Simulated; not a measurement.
Single-point calculation, with input and output: Zr16O33 (charge −1) (part 1 of 3)

System: Zr16O33 (defect cell, 49 atoms in the cell, total charge −1).
Method: DFT PBE, scalar-relativistic, plane waves, PAW, spin-polarised.

The structure derives from a Materials Project entry.

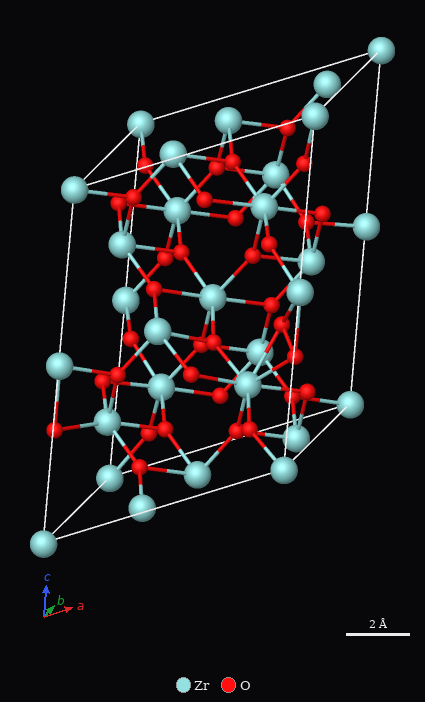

Figure 1. The structure (ball-and-stick view of the cell of the calculation, seen slightly off an axis). An atom can appear more than once, as a periodic image. Near neighbours in the periodic cell (some may lie outside the picture): Zr has 6 O at 2.06 to 2.17 Å; Zr has 7 O at 2.03 to 2.31 Å; O has 3 Zr at 2.03 to 2.17 Å; O has 1 O at 1.50 Å and 3 Zr at 2.25 to 2.31 Å.

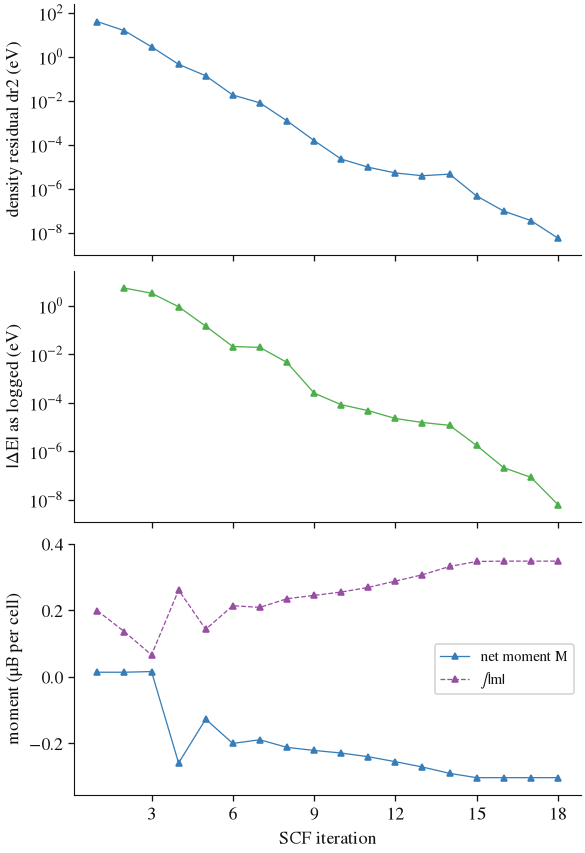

Figure 2. Convergence of the self-consistent field: density residual dr2, size of the energy change and magnetic moment against the SCF iteration. The residual falls almost steadily, with no more than small rises. The net moment goes from 0.0 to −0.3 μB per cell.

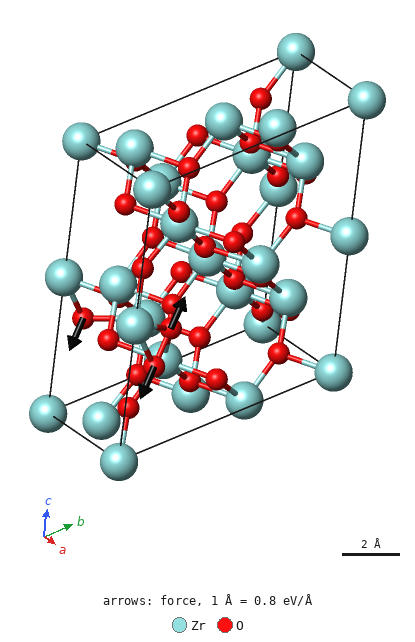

Figure 3. Forces on the atoms as black arrows (ball-and-stick view of the cell of the calculation, seen slightly off an axis); the smallest are left out. The largest act on O49 (1.03 eV/Å); O34 (1.02 eV/Å). Atoms are counted from 1 in the order of the input and aren't labelled in the picture. 

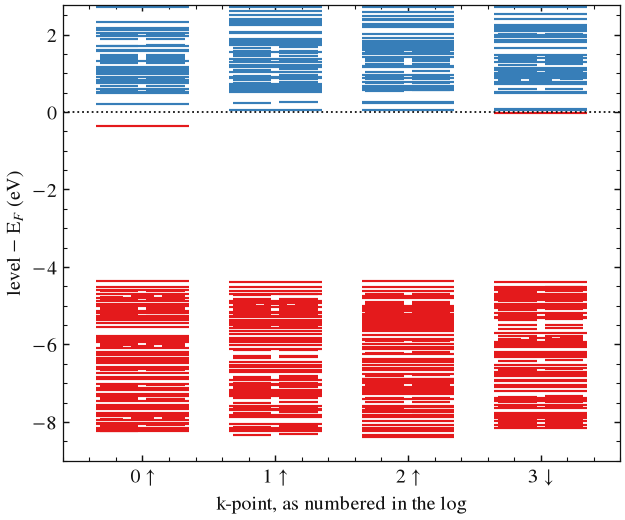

Figure 4. Kohn–Sham levels near the Fermi level (dotted) at the few k-points that the log prints; levels within 0.02 eV of each other stand side by side. The system is metallic on the full mesh.

The input and output of the run follow.

**Input**
```yaml
crystal:
  lattice:
    - [6.022807, -2.007602, -5.345887]
    - [-2.007602, 6.022807, -5.345887]
    - [8.030411, 8.030411, -2.0e-06]
  atoms:
    - { symbol: Zr, position: [0.0018680094, 0.0011119284, -0.0036826237] }
    - { symbol: Zr, position: [0.5044593221, 0.4997253269, -0.0052096415] }
    - { symbol: Zr, position: [0.7501311911, 0.2518732616, 0.243401908] }
    - { symbol: Zr, position: [0.2521483898, 0.7505776458, 0.2480617455] }
    - { symbol: Zr, position: [0.5036392273, 0.4999618677, 0.4946902067] }
    - { symbol: Zr, position: [0.0049475014, -0.0038139475, 0.4992036161] }
    - { symbol: Zr, position: [0.2547168263, 0.7500206821, 0.7460026565] }
    - { symbol: Zr, position: [0.7544243823, 0.2477560132, 0.7463422468] }
    - { symbol: Zr, position: [0.6282920086, 0.8745672472, 0.2455388293] }
    - { symbol: Zr, position: [0.1313245165, 0.3778941378, 0.244258839], spin: 0.2 }
    - { symbol: Zr, position: [0.377845427, 0.1262814937, 0.4955101357] }
    - { symbol: Zr, position: [0.878718018, 0.6233148724, 0.4960395593] }
    - { symbol: Zr, position: [0.1289068905, 0.3750150548, 0.7461403934] }
    - { symbol: Zr, position: [0.6287099572, 0.8751901897, 0.7464391855] }
    - { symbol: Zr, position: [0.8804255443, 0.6252461425, -0.0041323808] }
    - { symbol: Zr, position: [0.3777922289, 0.1254569785, -0.0037057303] }
    - { symbol: O, position: [0.2033218505, 0.2003428855, 0.3948924531] }
    - { symbol: O, position: [0.7055086974, 0.7005317413, 0.3949336292] }
    - { symbol: O, position: [0.9530289201, 0.4524020848, 0.6470038151] }
    - { symbol: O, position: [0.4535726983, 0.9534718414, 0.6461155161] }
    - { symbol: O, position: [0.7069706801, 0.7010509502, 0.8947016571] }
    - { symbol: O, position: [0.2041807359, 0.2020859904, 0.8962541001] }
    - { symbol: O, position: [0.454976959, 0.951700495, 0.1447077583] }
    - { symbol: O, position: [0.9559408752, 0.4483510139, 0.1447715832] }
    - { symbol: O, position: [0.804259884, 0.7947843009, 0.0992679606] }
    - { symbol: O, position: [0.3058123863, 0.3006759251, 0.0943771145], spin: 0.2 }
    - { symbol: O, position: [0.5576009145, 0.0442683495, 0.3513388646] }
    - { symbol: O, position: [0.0504436205, 0.5528702972, 0.3439848273] }
    - { symbol: O, position: [0.30223375, 0.2966166495, 0.5988446363] }
    - { symbol: O, position: [0.7966433612, 0.8043490344, 0.5909250498] }
    - { symbol: O, position: [0.0535391846, 0.5486982473, 0.846832234] }
    - { symbol: O, position: [0.5482991958, 0.0495488671, 0.8457778975] }
    - { symbol: O, position: [0.4274879217, 0.6743013947, 0.3461195145] }
    - { symbol: O, position: [0.8807802119, 0.2210119372, 0.3927980718], spin: 0.2 }
    - { symbol: O, position: [0.1758116979, 0.9223738425, 0.5971655316] }
    - { symbol: O, position: [0.680472718, 0.4157789334, 0.5926912199] }
    - { symbol: O, position: [0.929130205, 0.1736250741, 0.8454782517] }
    - { symbol: O, position: [0.4273320222, 0.6727435895, 0.8469087871] }
    - { symbol: O, position: [0.6765085542, 0.4237098066, 0.09709842] }
    - { symbol: O, position: [0.1707237918, 0.9274081282, 0.1023611439], spin: 0.2 }
    - { symbol: O, position: [0.8175023548, 0.0840620171, 0.1351053125], spin: 0.2 }
    - { symbol: O, position: [0.3292702633, 0.5759575525, 0.1457793914] }
    - { symbol: O, position: [0.5657951518, 0.3348235031, 0.3865265028] }
    - { symbol: O, position: [0.0884509804, 0.8130017598, 0.4069332425] }
    - { symbol: O, position: [0.3315621332, 0.5772269606, 0.644481308] }
    - { symbol: O, position: [0.8371215287, 0.0637074066, 0.6576485894] }
    - { symbol: O, position: [0.0810187846, 0.8267452648, 0.8956168379] }
    - { symbol: O, position: [0.5822706794, 0.3265807093, 0.8944533908] }
    - { symbol: O, position: [-0.0261207855, 0.126985232, 0.3000149569], spin: 0.2 }
magnetization:
  spin_polarized: true
total_charge: -1
basis:
  ecutwfc: 420
  fft_grid_basis: typed
kpoints:
  mp_grid: { grid: [2, 2, 1] }
hamiltonian:
  xc: pbe
  pseudopotentials: { kind: paw }
scf:
  occupations: { method: gaussian, width: 0.05 }
output:
  forces: true
  stress: false
  eigenvalues: true
  bader: true
  write_density: true
  volumetric_format: npy
  populations: true
```

Launched with:
```bash
dft run input.yaml --threads 4 --pin off --max-ram 10240MiB --backend cpu --events-out ev --progress --plain --runs-dir out
```

**What the program printed**
```
Engine: dft, x86_64-unknown-linux-gnu
Pseudopotentials: kind: paw
Pseudopotential: Zr, paw, valence charge 12, recommended cutoff 420 eV (normal), Zr.paw
Pseudopotential: O, paw, valence charge 6, recommended cutoff 420 eV (normal), O.paw
Functional definition: PBE
  parameter kappa = 0.804
  parameter beta = 0.06672455060314922
  exchange = pbe_x(kappa = kappa, mu = beta*pi^2/3)
  correlation = pbe_c(beta = beta)
Crystal: 49 atoms, lattice volume = 689.486 Å³
Basis set: ecut = 420 eV, 13445 PW (Γ), exchange–correlation on 120×120×160 points (8 copies of the dense FFT grid, shifted against one another)
Bands: 246, of which v1, the nominal top of the filled ones, is band 196 counted from 1 (195 counted from 0)
Symmetry: 1 space group operations
Space group: P1 (ITA 1), of the structure as read, at distance tolerance 8.8e-5 Å
Magnetic group: BNS 1.1 (UNI 1), of the structure as read, at distance tolerance 8.8e-5 Å
k-points: 4
Non-local potential: Zr, projectors of the file, l = 0: 3, l = 1: 2, l = 2: 2, l = 3: 2
Non-local potential: O, projectors of the file, l = 0: 2, l = 1: 2, l = 2: 1
PAW form: soft (Blöchl's): semilocal exchange-correlation on the pseudo side does not see the compensation charge
PAW one-centre angular grid: Zr, 590 points (default); XC on 64 Gauss nodes
PAW one-centre angular grid: O, 110 points (default); XC on 64 Gauss nodes
Initial density: superposition of atomic densities (chi_scale 0.1, normalization cell, long waves kept (reshape's long-wave potential 0.22 eV rms))
Starting moments: Σ|m| = 1.2 μB on 6 of 49 sites
Initial wavefunctions: pseudopotential atomic-orbital guess
Functional: x = pbe(κ = 0.804, μ = 0.2195149727645171), c = pbe(β = 0.06672455060314922)
SCF iter   1: F=—  HF=-85737.889417 eV  |F-HF|=—  |Δ(HF+E_count)|=         —  Δρ=3.38e-2 (↑3.38e-2 ↓3.06e-2)  dr2=4.00e1  dr2_m=1.40e-1  M=0.014 μB ∫|m|=0.199 μB  β_m=0.30  ethr=3.10e-3  ⟨swp⟩=5.0  Hψ=7388  notcnv=0  defer=11
Mixer restart at iter 1: flushing history
preconditioner: auto → Resta (q_TF=auto, 2.482 Å⁻¹)  ε∞=5.3  [insulator: Δε(μ)=0.078 eV  Ē_g=11.108 eV  σ=0.050 eV  W_gap=0.72  n_scr=184 (ndim 8)  ℏωp=22.9 eV  f_vac=0.000  D(μ)=7.85/eV (n_scr^D=32)  ε∞_Penn≈5.3]
spin=Collinear: Resta preconditioning applied to the charge; magnetization (m = ρ↑ − ρ↓) channel mixes plain (no charge-response kernel on spin).
SCF iter   2: F=—  HF=-85732.520314 eV  |F-HF|=—  |Δ(HF+E_count)|=    5.37e0  Δρ=2.09e-2 (↑2.09e-2 ↓2.04e-2)  dr2=1.54e1  dr2_m=7.90e-2  M=0.014 μB ∫|m|=0.136 μB  β_m=0.49  ethr=3.10e-3  ⟨swp⟩=2.0  Hψ=3391  notcnv=0  defer=329
SCF iter   3: F=—  HF=-85735.802117 eV  |F-HF|=—  |Δ(HF+E_count)|=    3.28e0  Δρ=9.04e-3 (↑8.62e-3 ↓9.04e-3)  dr2=2.85e0  dr2_m=9.07e-3  M=0.016 μB ∫|m|=0.066 μB  β_m=0.64  ethr=3.10e-3  ⟨swp⟩=4.6  Hψ=4130  notcnv=0  defer=316
SCF iter   4: F=—  HF=-85736.713883 eV  |F-HF|=—  |Δ(HF+E_count)|=   9.12e-1  Δρ=5.28e-3 (↑3.54e-3 ↓5.28e-3)  dr2=4.53e-1  dr2_m=2.54e-2  M=-0.259 μB ∫|m|=0.261 μB  β_m=0.75  ethr=7.28e-4  ⟨swp⟩=2.4  Hψ=3380  notcnv=0  defer=346
SCF iter   5: F=—  HF=-85736.857880 eV  |F-HF|=—  |Δ(HF+E_count)|=   1.44e-1  Δρ=3.01e-3 (↑1.59e-3 ↓3.01e-3)  dr2=1.37e-1  dr2_m=9.42e-3  M=-0.127 μB ∫|m|=0.143 μB  β_m=0.71  ethr=1.16e-4  ⟨swp⟩=3.4  Hψ=3127  notcnv=0  defer=346
SCF iter   6: F=—  HF=-85736.878634 eV  |F-HF|=—  |Δ(HF+E_count)|=   2.08e-2  Δρ=8.48e-4 (↑7.54e-4 ↓8.48e-4)  dr2=1.82e-2  dr2_m=6.64e-4  M=-0.200 μB ∫|m|=0.214 μB  β_m=0.77  ethr=3.51e-5  ⟨swp⟩=3.2  Hψ=3435  notcnv=0  defer=320
SCF iter   7: F=—  HF=-85736.897869 eV  |F-HF|=—  |Δ(HF+E_count)|=   1.92e-2  Δρ=8.00e-4 (↑3.31e-4 ↓8.00e-4)  dr2=8.04e-3  dr2_m=8.71e-4  M=-0.189 μB ∫|m|=0.209 μB  β_m=0.87  ethr=4.65e-6  ⟨swp⟩=2.0  Hψ=3007  notcnv=0  defer=320
SCF iter   8: F=—  HF=-85736.902464 eV  |F-HF|=—  |Δ(HF+E_count)|=   4.59e-3  Δρ=2.51e-4 (↑2.51e-4 ↓2.35e-4)  dr2=1.22e-3  dr2_m=1.18e-5  M=-0.212 μB ∫|m|=0.235 μB  β_m=0.80  ethr=2.06e-6  ⟨swp⟩=2.2  Hψ=3036  notcnv=0  defer=320
SCF iter   9: F=—  HF=-85736.902714 eV  |F-HF|=—  |Δ(HF+E_count)|=   2.51e-4  Δρ=1.02e-4 (↑8.34e-5 ↓1.02e-4)  dr2=1.55e-4  dr2_m=1.09e-5  M=-0.221 μB ∫|m|=0.245 μB  β_m=0.78  ethr=3.11e-7  ⟨swp⟩=2.0  Hψ=3013  notcnv=0  defer=320
SCF iter  10: F=—  HF=-85736.902798 eV  |F-HF|=—  |Δ(HF+E_count)|=   8.31e-5  Δρ=4.70e-5 (↑4.22e-5 ↓4.70e-5)  dr2=2.22e-5  dr2_m=6.89e-6  M=-0.229 μB ∫|m|=0.255 μB  β_m=0.82  ethr=3.96e-8  ⟨swp⟩=2.1  Hψ=3024  notcnv=0  defer=320
SCF iter  11: F=—  HF=-85736.902845 eV  |F-HF|=—  |Δ(HF+E_count)|=   4.72e-5  Δρ=4.17e-5 (↑3.29e-5 ↓4.17e-5)  dr2=9.45e-6  dr2_m=7.21e-6  M=-0.240 μB ∫|m|=0.269 μB  β_m=0.91  ethr=5.69e-9  ⟨swp⟩=2.0  Hψ=3346  notcnv=0  defer=320
SCF iter  12: F=—  HF=-85736.902867 eV  |F-HF|=—  |Δ(HF+E_count)|=   2.24e-5  Δρ=3.01e-5 (↑2.22e-5 ↓3.01e-5)  dr2=5.19e-6  dr2_m=3.30e-6  M=-0.255 μB ∫|m|=0.288 μB  β_m=0.96  ethr=2.42e-9  ⟨swp⟩=2.1  Hψ=3498  notcnv=0  defer=320
SCF iter  13: F=—  HF=-85736.902882 eV  |F-HF|=—  |Δ(HF+E_count)|=   1.53e-5  Δρ=2.19e-5 (↑1.60e-5 ↓2.19e-5)  dr2=3.87e-6  dr2_m=1.64e-6  M=-0.271 μB ∫|m|=0.307 μB  β_m=0.98  ethr=1.33e-9  ⟨swp⟩=2.1  Hψ=3513  notcnv=0  defer=320
SCF iter  14: F=—  HF=-85736.902894 eV  |F-HF|=—  |Δ(HF+E_count)|=   1.17e-5  Δρ=1.65e-5 (↑1.56e-5 ↓1.65e-5)  dr2=4.60e-6  dr2_m=3.79e-7  M=-0.290 μB ∫|m|=0.332 μB  β_m=0.82  ethr=9.90e-10  ⟨swp⟩=2.2  Hψ=3522  notcnv=0  defer=320
SCF iter  15: F=—  HF=-85736.902896 eV  |F-HF|=—  |Δ(HF+E_count)|=   1.73e-6  Δρ=4.51e-6 (↑4.01e-6 ↓4.51e-6)  dr2=4.66e-7  dr2_m=1.33e-8  M=-0.303 μB ∫|m|=0.347 μB  β_m=0.81  ethr=9.90e-10  ⟨swp⟩=2.2  Hψ=3510  notcnv=0  defer=320
SCF iter  16: F=—  HF=-85736.902896 eV  |F-HF|=—  |Δ(HF+E_count)|=   2.09e-7  Δρ=2.59e-6 (↑1.93e-6 ↓2.59e-6)  dr2=9.55e-8  dr2_m=9.79e-9  M=-0.303 μB ∫|m|=0.348 μB  β_m=0.90  ethr=1.19e-10  ⟨swp⟩=2.0  Hψ=2984  notcnv=0  defer=320
SCF iter  17: F=—  HF=-85736.902896 eV  |F-HF|=—  |Δ(HF+E_count)|=   8.46e-8  Δρ=1.59e-6 (↑8.95e-7 ↓1.59e-6)  dr2=3.55e-8  dr2_m=3.76e-9  M=-0.303 μB ∫|m|=0.348 μB  β_m=0.85  ethr=2.44e-11  ⟨swp⟩=2.2  Hψ=3029  notcnv=0  defer=320
SCF iter  18: F=-85736.902896 eV  HF=-85736.902896 eV  |F-HF|=2.24e-9  |Δ(HF+E_count)|=   6.32e-9  Δρ=4.91e-7 (↑4.86e-7 ↓4.91e-7)  dr2=5.64e-9  dr2_m=8.54e-11  M=-0.303 μB ∫|m|=0.348 μB  ethr=9.08e-12  ⟨swp⟩=10.9  Hψ=8851  notcnv=0
SCF 1 converged in 18 iterations: F = -85736.902896 eV  dr2 = 5.64e-9
  greatest PAW one-centre occupation: 0.995 electrons in one spin orbital (limit 2), on the Zr atom at site 15 (counted from 0), in its partial waves of l = 0
SCF converged after 18 iterations
Magnetization: -0.3033 μB (195.3484 up, 195.6516 down)
Absolute magnetization: 0.3495 μB (∫|ρ↑−ρ↓|, with the PAW one-centre terms)
Spin contamination: 0.0006 ħ² per cell (⟨S²⟩ above its minimum at these occupations)
Per-site moments (μB) at R_I (Å): [(-0.0011800762091793609, 0.851145964820659), (-0.007495645281084528, 0.8514470404067093), (-0.005623780737844803, 0.8383156917858378), (-0.0058165178868692866, 0.8496115893059963), (-0.005823709320305484, 0.8535487162483162), (-0.005577055593510213, 0.8379186874443999), (-0.007399935652315413, 0.8534004343062161), (-0.001201157189625467, 0.8518795285870201), (-0.008595763723034307, 0.8551892425986724), (-0.009002914024247037, 0.8555625943564192), (-0.00916009646367845, 0.8541421546866745), (-0.007954259345150977, 0.8509586959438575), (-0.008192517606574865, 0.8523754635126728), (-0.009043362396046833, 0.8544661883639697), (-0.008928149724828853, 0.8521463325294686), (-0.008116639045504326, 0.8508517165589917), (0.0005270377842921157, 0.8571012958487871), (0.0006691935203029428, 0.8557798390482201), (0.00032706778104129837, 0.8533667077200929), (0.0008582003066168233, 0.8573224255151207), (0.0008733873231073318, 0.8563048572366757), (0.00034813474637217907, 0.8534047997289828), (0.0007053003497314453, 0.8542580038071973), (0.0005287011070932243, 0.8555625943564192), (0.00038603959797161246, 0.8521463325294686), (0.0007020131254596733, 0.8508517165589917), (0.00048076234021060494, 0.858508074749354), (0.0006514094918460896, 0.8509586959438575), (0.0006169346536318281, 0.8523754635126728), (0.00035298039365934424, 0.8582797559857736), (0.0006319656488705952, 0.8541927379956257), (0.00033023424512083855, 0.8543303485410247), (0.0006669770826811793, 0.8521388370224341), (-0.021599281830834715, 0.6180535575433719), (0.0007611859991920067, 0.8379186874443999), (-0.0007698961042392619, 0.8578586702929885), (-7.96942783844145e-5, 0.8521998957327497), (0.0007895943397696905, 0.8514470404067093), (0.0007728333988137511, 0.8383156917858378), (-0.0006776489620110985, 0.8579173440657575), (-3.773893611395589e-5, 0.851145964820659), (0.0006412366595540918, 0.8626873873797283), (0.00034032799030526083, 0.8535487162483162), (0.0002955999373712569, 0.8496115893059963), (0.0006735269755794299, 0.8557935475893446), (-9.635849090916767e-5, 0.8518795285870201), (0.00016452720033537, 0.857167570194445), (0.00016411468626764103, 0.853284826676417), (-0.02164010644003727, 0.6180535575433719)]
Free energy (F): -85736.902896 eV
Harris-Foulkes:  -85736.902896 eV  (|F-HF|=2.24e-9)
Internal energy: -85736.886256 eV  (E = F + TS)
E sigma→0 (E₀):  -85736.894576 eV
Entropy (-TS):   -0.016640 eV (-0.340 meV/atom)
Fermi energy:    11.530317 eV
--- Per-component energies (eV) ---
  E_band       = -2565.939151
  E_kinetic    = 11181.872449
  E_local      = -26588.796917  (includes V_loc(G=0)·N_el)
  E_nonlocal   = 2797.019870
  E_hartree    = 9348.182882
  E_xc         = -5062.350863
  E_vxc        = -6213.430820  (∫ρ·V_xc dr)
  E_paw        = -52463.158779  (= ΣΔE_a)
  E_vpaw       = -2439.048445  (= ΣTr[D̂ρ^β])
  E_aug_tail   = 0.081898  (compensation charges beyond the density's cutoff)
  E_ewald      = -24949.736796
  E_smearing   = -0.016640  (= −TS)
  E_closure    = 0.000000  (closes the sum)
  E_deformation_potential = -16.709682  (in the stress; not in F)
  Σ components = -85736.902896   (vs F -85736.902896, Δ=0.00e0)
```

Time and hardware: the run behind this (49 atoms in its input) took 2.8 min on 4 threads of AMD EPYC 7R43 (Zen 3), with a peak memory of 3.6 GiB. The host was shared, and the program was a development build.
